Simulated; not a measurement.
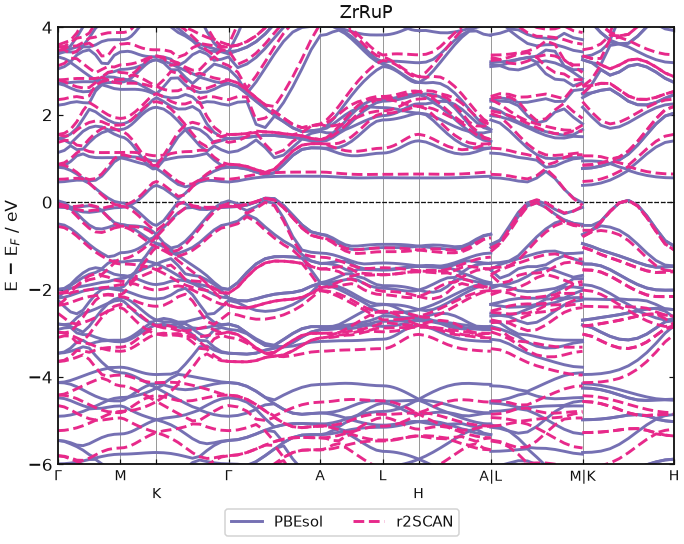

Band structures of ZrRuP, space group P-62m (No. 189), 9 atoms in the cell (a = 6.454 Å, c = 3.801 Å (hexagonal axes)), by two methods on the same cell. Each is counted from its own Fermi level.

**What changes from one method to the other?**

Both give a metal. Levels within 1 eV of the Fermi level in either run differ by 0.06 eV on average and by 0.12 eV at most (at K). Filled levels 1 to 5 eV under it lie 0.19 eV deeper on average in r2SCAN than in PBEsol.

Settings. PBEsol: built-in PAW, no spin polarisation, no spin-orbit coupling, 5×5×7 k mesh, 420 eV cutoff, Fermi-Dirac smearing of 0.05 eV. r2SCAN: built-in PAW, no spin polarisation, no spin-orbit coupling, 5×5×7 k mesh, 500 eV cutoff, Fermi-Dirac smearing of 0.05 eV.

The cell is at −5 GPa in PBEsol and −0 GPa in r2SCAN. The PAW data sets were made with another functional. The cell is a database's computed one.

Wall times with 9 atoms in the input: PBEsol band structure, 79 s on 4 threads of AMD EPYC 7571; r2SCAN band structure, 80 s on 4 threads of Intel Xeon at 2.5 GHz (Skylake/Cascade Lake). Each time covers all that its run computed. The hosts were shared, and the program was a development build.
